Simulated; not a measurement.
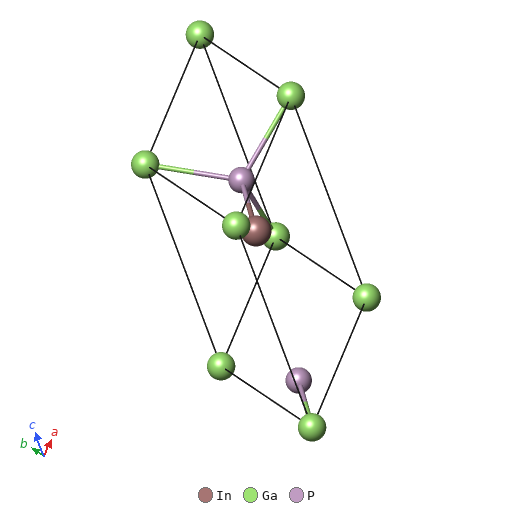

System: InGaP₂, space group R3m (No. 160). The picture shows the cell.

The given structure:
```xyz
4
Lattice="2.0274 1.1705 6.6343 -2.0274 1.1705 6.6343 0.0000 -2.3410 6.6343" Properties=species:S:1:pos:R:3 pbc="T T T"
In    0.0000    0.0000    9.9564
Ga    0.0000    0.0000    0.0044
P     0.0000    0.0000    2.3799
P     0.0000    0.0000   12.5381
```

Calculation: deformation of a crystal at fixed volume, lengths along the axis scaled against those across it, fractional coordinates fixed, by plane-wave density functional theory with PAW datasets, free energies less that of the undisturbed cell, pressure positive in compression; scalar-relativistic. Level: PBE, no spin polarisation.

```tsv
setting	value
wave cutoff	420 eV
k mesh	12×12×12
occupations	Gaussian
smearing width	0.2 eV
k shift	(0, 0, 0) (mesh steps)
start	as given
path	axial
axis direction	(0, 0, 1) (Cartesian unit vector)
```

Describe the result: the energy change, pressure and gap on the k mesh against relative axial ratio. The relative axial ratio takes the values 0.80, 0.85, 0.92, 0.96, 1.00, 1.05, 1.10, 1.20, 1.30.

The energy change is 424 meV/atom at relative axial ratio 0.80 and 362 meV/atom at 1.30; the lowest computed point is at relative axial ratio 1.00 (0 meV/atom), in a single well. The pressure goes from 6.916 GPa at relative axial ratio 0.80 to 5.838 GPa at 1.30, not monotonically, with a low of 0.086 GPa at 1.00. The gap on the k mesh is zero at relative axial ratio 1.20 and 1.30 and open elsewhere, at most 0.559 eV at 0.96.

| axial ratio relative to the start | energy change (meV/atom) | pressure (GPa) | gap on the k mesh (eV) |
| --- | --- | --- | --- |
| 0.80 | 424 | 6.916 | 0.286 |
| 0.85 | 213 | 3.643 | 0.443 |
| 0.92 | 52 | 1.038 | 0.539 |
| 0.96 | 12 | 0.339 | 0.559 |
| 1.00 | 0 | 0.086 | 0.554 |
| 1.05 | 15 | 0.273 | 0.476 |
| 1.10 | 56 | 0.903 | 0.288 |
| 1.20 | 191 | 3.089 | 0.000 |
| 1.30 | 362 | 5.838 | 0.000 |

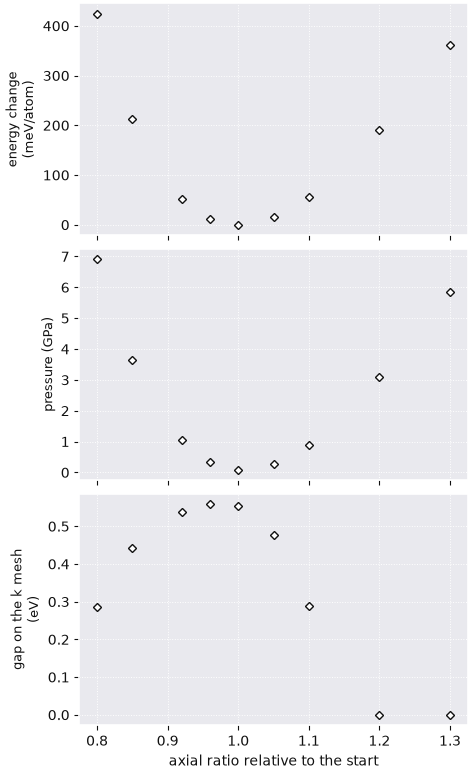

Keep in mind: gap closes along the scan on a mesh chosen for the insulator; reference crystal is not relaxed; the atomic fractions, and in a volume scan the shape, are frozen while scaling, which makes layered, chain and framework solids too stiff.

Run times: 9 of the runs behind this (PBE single point; inputs of 4 atoms) took 34 to 38 s of wall time each (median 36 s), on one thread of Intel Xeon at 2.7 GHz. Launch command: `dft run input.yaml --threads 1 --pin off --max-ram 2560MiB --backend cpu --events-out ev --progress --plain --runs-dir out`. The hosts were shared, and the program was a development build.
